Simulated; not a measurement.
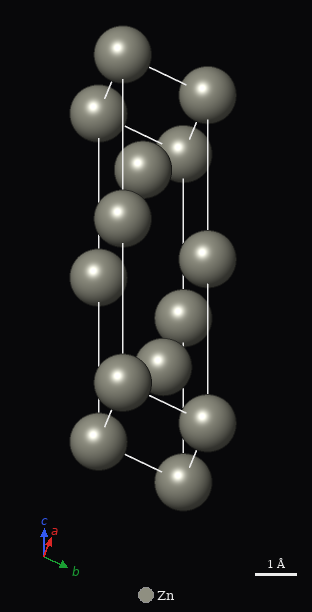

The starting point is a symmetric starting cell of Zn (made from another compound by putting Zn in place of Cd). Style: spheres-only. Shown: the cell of the calculation, from a free direction.

Level of theory: DFT PBEsol, scalar-relativistic, plane waves, PAW. Set-up: plane-wave cutoff 420 eV; k-point mesh 18 × 18 × 6; occupations gaussian; smearing width 0.1 eV; no spin polarisation.

Now this is done to it. The cell is strained by −0.7 % along c and +5.3 % across it (volume +10.2 %), the atoms keeping their fractional coordinates. No relaxation follows. The starting cell wasn't computed here and needn't be at equilibrium, so the pressure needn't be due to the change alone.

Input
```yaml
crystal:
  lattice:
    - [2.9591161572, 0.0, 0.0]
    - [-1.4795580786, 2.5626697649, 0.0]
    - [0.0, 0.0, 9.4105378702]
  atoms:
    - { symbol: Zn, position: [0.0, 0.0, 0.0] }
    - { symbol: Zn, position: [0.33333333, 0.66666667, 0.25] }
    - { symbol: Zn, position: [0.0, 0.0, 0.5] }
    - { symbol: Zn, position: [0.66666667, 0.33333333, 0.75] }
basis:
  ecutwfc: 420
kpoints:
  mp_grid: { grid: [18, 18, 6] }
hamiltonian:
  xc: pbesol
scf:
  occupations: { method: gaussian, width: 0.1 }
output:
  forces: true
  stress: true
  eigenvalues: true
```

Launched with:
```bash
dft run input.yaml --threads 1 --pin off --max-ram 1331MiB --backend cpu --events-out ev --progress --plain --runs-dir out
```

Predict the response.

The pressure is −11.2 GPa (not all of it need come from the change, since the unchanged cell can be under pressure at this level too). The principal stresses (compression positive) are −11.1 GPa along c and −11.2 GPa across it. All forces vanish by symmetry. Among the bonded contacts that change: Zn–Zn 2.810 → 2.959 Å, Zn–Zn 2.871 → 2.908 Å. The space group stays P6_3/mmc (No. 194).

The changed structure in the same view:

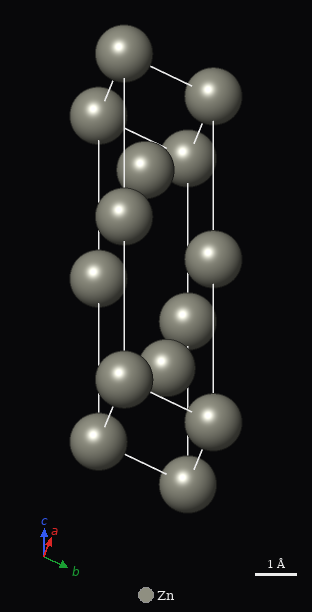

The PBEsol single point behind this (4 atoms in its input) took 12 s of wall time on one thread (processor not recorded). The program was a development build.
